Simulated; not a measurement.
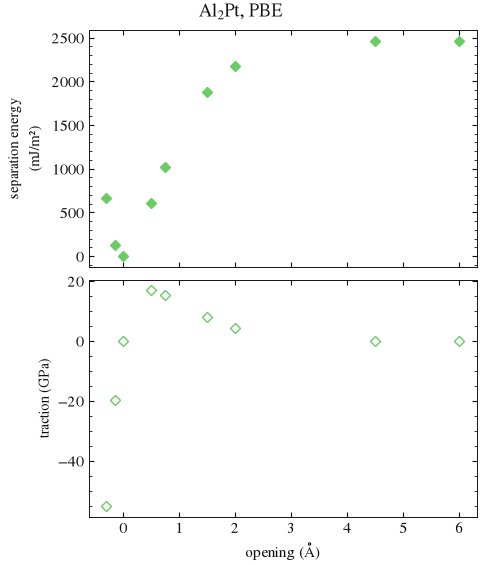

The plot gives the computed separation energy and traction against opening for Al₂Pt, space group Fm-3m (No. 225).

Structure:
```yaml
crystal:
  lattice:
    - [2.97320, -2.97320, 0.00000]
    - [2.97320, 0.00000, -2.97320]
    - [5.94641, 5.94641, 5.94641]
  atoms:
    - { symbol: Al, position: [0.66667, 0.66667, 0.41668] }
    - { symbol: Al, position: [0.00000, 0.00000, 0.08335] }
    - { symbol: Al, position: [0.33333, 0.33333, 0.75002] }
    - { symbol: Al, position: [0.66667, 0.66667, 0.91668] }
    - { symbol: Al, position: [0.00000, 0.00000, 0.58335] }
    - { symbol: Al, position: [0.33333, 0.33333, 0.25002] }
    - { symbol: Pt, position: [0.00000, 0.00000, 0.83335] }
    - { symbol: Pt, position: [0.33333, 0.33333, 0.50002] }
    - { symbol: Pt, position: [0.66667, 0.66667, 0.16668] }
```

Calculation: rigid opening of a crystal across a plane by lengthening cell vector c along the normal, one cut a cell, unrelaxed, by plane-wave density functional theory with PAW datasets, free energies less that of the undisturbed cell; scalar-relativistic. Level: PBE, no spin polarisation.

- wave cutoff: 420 eV
- k mesh: 13×13×5
- occupations: Gaussian
- smearing width: 0.15 eV
- k shift: (0, 0, 0) (mesh steps)
- start: relaxed
- height of the cut: 0 (fraction of cell vector c)

The points at opening 0.25 Å, 1.00 Å and 3.00 Å are left out of the plot. What values does the calculation give there?

| opening (Å) | separation energy (mJ/m²) | traction (GPa) |
| --- | --- | --- |
| 0.25 | 211.5 | 14.03 |
| 1.00 | 1368.8 | 12.68 |
| 3.00 | 2410.3 | 0.95 |

Time and hardware: 12 of the runs behind this (PBE single point; inputs of 9 atoms) took 18 to 33 s of wall time each (median 22 s), on 2 threads of Arm Neoverse V1. Launch command: `dft run input.yaml --threads 2 --pin off --max-ram 5120MiB --backend cpu --events-out ev --progress --plain --runs-dir out`. The hosts were shared, and the program was a development build.
